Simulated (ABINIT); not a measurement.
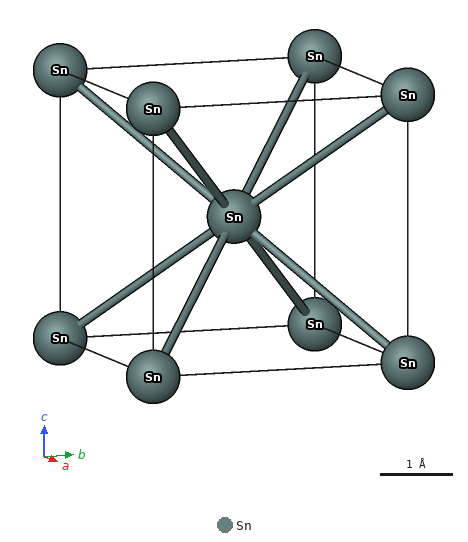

**Figure 1.** The structure (ball-and-stick view of the cell 2 times as large as that of the calculation, set on its symmetry axes, seen slightly off an axis). An atom can appear more than once, as a periodic image. Near neighbours in the periodic cell (some may lie outside the picture): Sn has 8 Sn at 3.28 Å.

Run report: Sn, band-structure run (part 1 of 3)

- system: Sn (Im-3m, 1 atom in the cell)
- method: Kohn-Sham DFT of a periodic cell, AM05, JTH PAW PBE v2.0, no spin polarisation (ABINIT 10.8.3)

The structure derives from a Materials Project entry.

### What the program printed
```
.Version 10.8.3 of ABINIT
 DATASET    1 : space group Im -3 m (#229); Bravais cI (body-center cubic)
================================================================================
 Values of the parameters that define the memory need for DATASET  1.
     intxc =       0    ionmov =       0      iscf =      17    lmnmax =      18
     lnmax =       6     mgfft =      30  mpssoang =       3    mqgrid =    3001
     natom =       1  nloc_mem =       2    nspden =       1   nspinor =       1
    nsppol =       1      nsym =      48    n1xccc =       1    ntypat =       1
    occopt =       3   xclevel =       2
       mpw =        1176          nfft =       27000          nkpt =          47
 PAW method is used; the additional fine FFT grid is defined by:
   mgfftf=        40    nfftf =     64000
================================================================================
================================================================================

 DATASET    2 : space group Im -3 m (#229); Bravais cI (body-center cubic)
================================================================================
 Values of the parameters that define the memory need for DATASET  2.
     intxc =       0    ionmov =       0      iscf =      -2    lmnmax =      18
     lnmax =       6     mgfft =      30  mpssoang =       3    mqgrid =    3001
     natom =       1  nloc_mem =       2    nspden =       1   nspinor =       1
    nsppol =       1      nsym =      48    n1xccc =       1    ntypat =       1
    occopt =       3   xclevel =       2
       mpw =        1184          nfft =       27000          nkpt =          35
 PAW method is used; the additional fine FFT grid is defined by:
   mgfftf=        40    nfftf =     64000
================================================================================
================================================================================

--------------------------------------------------------------------------------
------------- Echo of variables that govern the present computation ------------
--------------------------------------------------------------------------------
 -outvars: echo values of preprocessed input variables --------
            acell      1.8897261259E+00  1.8897261259E+00  1.8897261259E+00 Bohr
              amu      1.18710000E+02
             ecut      2.60000000E+01 Hartree
           getden1          0
           getden2          1
             iscf1         17
             iscf2         -2
              ixc     -120135
           jdtset        1    2
           kptopt1          1
           kptopt2         -5
         kptrlatt       10    0    0      0   10    0      0    0   10
          kptrlen1     6.20138802E+01
          kptrlen2     3.00000000E+01
            natom           1
            nband1         11
            nband2         17
           nbdbuf1          0
           nbdbuf2          4
           ndtset           2
           ndivsm1          0
           ndivsm2          6
            ngfft          30      30      30
          ngfftdg          40      40      40
             nkpt1         47
             nkpt2         35
            nstep         100
             nsym          48
           ntypat           1
           occopt           3
        pawecutdg      4.80000000E+01 Hartree
         pawxcdev           0
        prtebands           0
           prteig1          0
           prteig2          1
           prtvol1          0
           prtvol2         -3
            prtwf           0
            rprim     -1.8946518192E+00  1.8946518192E+00  1.8946518192E+00
                       1.8946518192E+00 -1.8946518192E+00  1.8946518192E+00
                       1.8946518192E+00  1.8946518192E+00 -1.8946518192E+00
           shiftk1     0.00000000E+00  0.00000000E+00  0.00000000E+00
           shiftk2     5.00000000E-01  5.00000000E-01  5.00000000E-01
          spgroup         229
           tolvrs1     1.00000000E-09
           tolvrs2     0.00000000E+00
           tolwfr1     0.00000000E+00
           tolwfr2     1.00000000E-11
           tsmear      1.83746611E-03 Hartree
            typat      1
           useylm           1
            znucl       50.00000

================================================================================

 chkinp: Checking input parameters for consistency, jdtset=   1.

 chkinp: Checking input parameters for consistency, jdtset=   2.

================================================================================
== DATASET  1 ==================================================================

--- !DatasetInfo
iteration_state: {dtset: 1, }
dimensions: {natom: 1, nkpt: 47, mband: 11, nsppol: 1, nspinor: 1, nspden: 1, mpw: 1176, }
cutoff_energies: {ecut:  26.0, pawecutdg:  48.0, }
electrons: {nelect:   1.40000000E+01, charge:   0.00000000E+00, occopt:   3.00000000E+00, tsmear:   1.83746611E-03, }
meta: {optdriver: 0, ionmov: 0, optcell: 0, iscf: 17, paral_kgb: 0, }
...

 Real(R)+Recip(G) space primitive vectors, cartesian coordinates (Bohr,Bohr^-1):
 R(1)= -3.5803730  3.5803730  3.5803730  G(1)=  0.0000000  0.1396503  0.1396503
 R(2)=  3.5803730 -3.5803730  3.5803730  G(2)=  0.1396503  0.0000000  0.1396503
 R(3)=  3.5803730  3.5803730 -3.5803730  G(3)=  0.1396503  0.1396503  0.0000000
 Unit cell volume ucvol=  1.8358823E+02 bohr^3
 Angles (23,13,12)=  1.09471221E+02  1.09471221E+02  1.09471221E+02 degrees

 Coarse grid specifications (used for wave-functions):

 getcut: wavevector=  0.0000  0.0000  0.0000  ngfft=  30  30  30
         ecut(hartree)=     26.000   => boxcut(ratio)=   2.10756

 Fine grid specifications (used for densities):

 getcut: wavevector=  0.0000  0.0000  0.0000  ngfft=  40  40  40
         ecut(hartree)=     48.000   => boxcut(ratio)=   2.06946

--- Pseudopotential description ------------------------------------------------
- pspini: atom type   1  psp file is ./Sn.GGA_PBE-JTH.xml
 Pseudopotential format is: paw10
 basis_size (lnmax)=  6 (lmn_size= 18), orbitals=   0   0   1   1   2   2
 Spheres core radius: rc_sph= 2.51086398
 Shapefunction is BESSEL type: shapef(r,l)=aa(1,l)*jl(q(1,l)*r)+aa(2,l)*jl(q(2,l)*r)
 Radius for shape functions =  1.40702157
 Compensation charge density is not taken into account in XC energy/potential

   3.60098397E+02                                ecore*ucvol(ha*bohr**3)
--------------------------------------------------------------------------------

================================================================================

--- !BeginCycle
iteration_state: {dtset: 1, }
solver: {iscf: 17, nstep: 100, nline: 4, wfoptalg: 10, }
tolerances: {tolvrs: 1.00E-09, }
...

     iter   Etot(hartree)      deltaE(h)  residm     nres2
 ETOT  1  -69.636089812359    -6.964E+01 3.112E-01 5.101E-01
 ETOT  2  -69.707924566729    -7.183E-02 2.000E-02 7.523E-02
 ETOT  3  -69.707862684686     6.188E-05 6.558E-03 1.217E-02
 ETOT  4  -69.707860785095     1.900E-06 3.648E-03 1.695E-04
 ETOT  5  -69.707860429130     3.560E-07 1.965E-03 5.984E-07
 ETOT  6  -69.707860430707    -1.576E-09 8.786E-04 7.390E-08
 ETOT  7  -69.707860430809    -1.027E-10 8.545E-04 5.444E-09
 ETOT  8  -69.707860430795     1.441E-11 2.967E-04 2.087E-10

 At SCF step    8       nres2   =  2.09E-10 < tolvrs=  1.00E-09 =>converged.

 Cartesian components of stress tensor (hartree/bohr^3)
  sigma(1 1)=  9.55404976E-05  sigma(3 2)=  0.00000000E+00
  sigma(2 2)=  9.55404976E-05  sigma(3 1)=  0.00000000E+00
  sigma(3 3)=  9.55404976E-05  sigma(2 1)=  0.00000000E+00

--- !ResultsGS
iteration_state: {dtset: 1, }
comment   : Summary of ground state results
lattice_vectors:
- [ -3.5803730,   3.5803730,   3.5803730, ]
- [  3.5803730,  -3.5803730,   3.5803730, ]
- [  3.5803730,   3.5803730,  -3.5803730, ]
lattice_lengths: [   6.20139,    6.20139,    6.20139, ]
lattice_angles: [109.471, 109.471, 109.471, ] # degrees, (23, 13, 12)
lattice_volume:   1.8358823E+02
convergence: {deltae:  1.441E-11, res2:  2.087E-10, residm:  2.967E-04, diffor: null, }
etotal    :  -6.97078604E+01
entropy   :   0.00000000E+00
fermie    :   2.34430055E-01
cartesian_stress_tensor: # hartree/bohr^3
- [  9.55404976E-05,   0.00000000E+00,   0.00000000E+00, ]
- [  0.00000000E+00,   9.55404976E-05,   0.00000000E+00, ]
- [  0.00000000E+00,   0.00000000E+00,   9.55404976E-05, ]
pressure_GPa:  -2.8109E+00
xred      :
- [  0.0000E+00,   0.0000E+00,   0.0000E+00, Sn]
cartesian_forces: # hartree/bohr
- [ -0.00000000E+00,  -0.00000000E+00,  -0.00000000E+00, ]
force_length_stats: {min:   0.00000000E+00, max:   0.00000000E+00, mean:   0.00000000E+00, }
...

 Integrated electronic density in atomic spheres:
 ------------------------------------------------
 Atom  Sphere_radius  Integrated_density
    1        2.51086         11.83683037

================================================================================

 ----iterations are completed or convergence reached----

 Mean square residual over all n,k,spin=   85.999E-08; max=  29.668E-05
 reduced coordinates (array xred) for    1 atoms
       0.000000000000      0.000000000000      0.000000000000
 rms dE/dt=  0.0000E+00; max dE/dt=  0.0000E+00; dE/dt below (all hartree)
    1       0.000000000000      0.000000000000      0.000000000000

 cartesian coordinates (angstrom) at end:
    1      0.00000000000000     0.00000000000000     0.00000000000000

 cartesian forces (hartree/bohr) at end:
    1     -0.00000000000000    -0.00000000000000    -0.00000000000000
 frms,max,avg= 0.0000000E+00 0.0000000E+00   0.000E+00  0.000E+00  0.000E+00 h/b

 cartesian forces (eV/Angstrom) at end:
    1     -0.00000000000000    -0.00000000000000    -0.00000000000000
 frms,max,avg= 0.0000000E+00 0.0000000E+00   0.000E+00  0.000E+00  0.000E+00 e/A
 length scales=  1.889726125908  1.889726125908  1.889726125908 bohr
              =  1.000000000000  1.000000000000  1.000000000000 angstroms
 Fermi (or HOMO) energy (hartree) =   0.23443   Average Vxc (hartree)=  -0.38158
 Eigenvalues (hartree) for nkpt=  47  k points:
 kpt#   1, nband= 11, wtk=  0.00100, kpt=  0.0000  0.0000  0.0000 (reduced coord)
  -0.55445   -0.55445   -0.55445   -0.54941   -0.54941   -0.17215    0.52854    0.52854
   0.52854    0.68242    0.68357
      occupation numbers for kpt#   1
   2.00000    2.00000    2.00000    2.00000    2.00000    2.00000    0.00000    0.00000
   0.00000    0.00000    0.00000
 prteigrs : prtvol=0 or 1, do not print more k-points.

--- !EnergyTerms
iteration_state     : {dtset: 1, }
comment             : Components of total free energy in Hartree
kinetic             :  1.17025813689574E+01
hartree             :  2.38482713962439E+01
xc                  : -6.77722764583335E+00
Ewald energy        : -4.98055473332226E+01
psp_core            :  1.96144602303011E+00
local_psp           : -6.61986087098355E+01
PAW spherical_terms :  1.55614942273003E+01
internal            : -6.97075906733599E+01
'-kT*entropy'       : -2.69887413336085E-04
total_energy        : -6.97078605607732E+01
total_energy_eV     : -1.89684751810019E+03
...

--- !EnergyTermsDC
iteration_state     : {dtset: 1, }
comment             : '"Double-counting" decomposition of free energy'
band_energy         : -5.23988616795131E+00
Ewald energy        : -4.98055473332226E+01
psp_core            :  1.96144602303011E+00
xc_dc               : -2.60835465000594E+01
PAW spherical_terms :  9.45994343482173E+00
internal            : -6.97075905433815E+01
'-kT*entropy'       : -2.69887413336085E-04
total_energy_dc     : -6.97078604307948E+01
total_energy_dc_eV  : -1.89684751456329E+03
...

--- !EnergyTermsWithPAWCore
iteration_state     : {dtset: 1, }
comment             : 'Components of total free energy, including PAW core contributions'
Total energy        : -6.17225667688562E+03
Total energy DC     : -6.17225667675564E+03
Total energy (eV)   : -1.67955660444070E+05
Total energy DC (eV): -1.67955660440533E+05
...

 Cartesian components of stress tensor (hartree/bohr^3)
  sigma(1 1)=  9.55404976E-05  sigma(3 2)=  0.00000000E+00
  sigma(2 2)=  9.55404976E-05  sigma(3 1)=  0.00000000E+00
  sigma(3 3)=  9.55404976E-05  sigma(2 1)=  0.00000000E+00

-Cartesian components of stress tensor (GPa)         [Pressure= -2.8109E+00 GPa]
- sigma(1 1)=  2.81089849E+00  sigma(3 2)=  0.00000000E+00
- sigma(2 2)=  2.81089849E+00  sigma(3 1)=  0.00000000E+00
- sigma(3 3)=  2.81089849E+00  sigma(2 1)=  0.00000000E+00

================================================================================
== DATASET  2 ==================================================================

--- !DatasetInfo
iteration_state: {dtset: 2, }
dimensions: {natom: 1, nkpt: 35, mband: 17, nsppol: 1, nspinor: 1, nspden: 1, mpw: 1184, }
cutoff_energies: {ecut:  26.0, pawecutdg:  48.0, }
electrons: {nelect:   1.40000000E+01, charge:   0.00000000E+00, occopt:   3.00000000E+00, tsmear:   1.83746611E-03, }
meta: {optdriver: 0, ionmov: 0, optcell: 0, iscf: -2, paral_kgb: 0, }
...

 mkfilename : getden/=0, take file _DEN from output of DATASET   1.

 Real(R)+Recip(G) space primitive vectors, cartesian coordinates (Bohr,Bohr^-1):
 R(1)= -3.5803730  3.5803730  3.5803730  G(1)=  0.0000000  0.1396503  0.1396503
 R(2)=  3.5803730 -3.5803730  3.5803730  G(2)=  0.1396503  0.0000000  0.1396503
 R(3)=  3.5803730  3.5803730 -3.5803730  G(3)=  0.1396503  0.1396503  0.0000000
 Unit cell volume ucvol=  1.8358823E+02 bohr^3
 Angles (23,13,12)=  1.09471221E+02  1.09471221E+02  1.09471221E+02 degrees

 Coarse grid specifications (used for wave-functions):

 getcut: wavevector=  0.0000  0.0000  0.0000  ngfft=  30  30  30
         ecut(hartree)=     26.000   => boxcut(ratio)=   2.10756

 Fine grid specifications (used for densities):

 getcut: wavevector=  0.0000  0.0000  0.0000  ngfft=  40  40  40
         ecut(hartree)=     48.000   => boxcut(ratio)=   2.06946
--------------------------------------------------------------------------------
```

The AM05 band structure behind this needed 22 s on one thread of Arm Neoverse V2. Command: `abinit run.abi > log 2>&1`. The host was shared, so the time is rough.
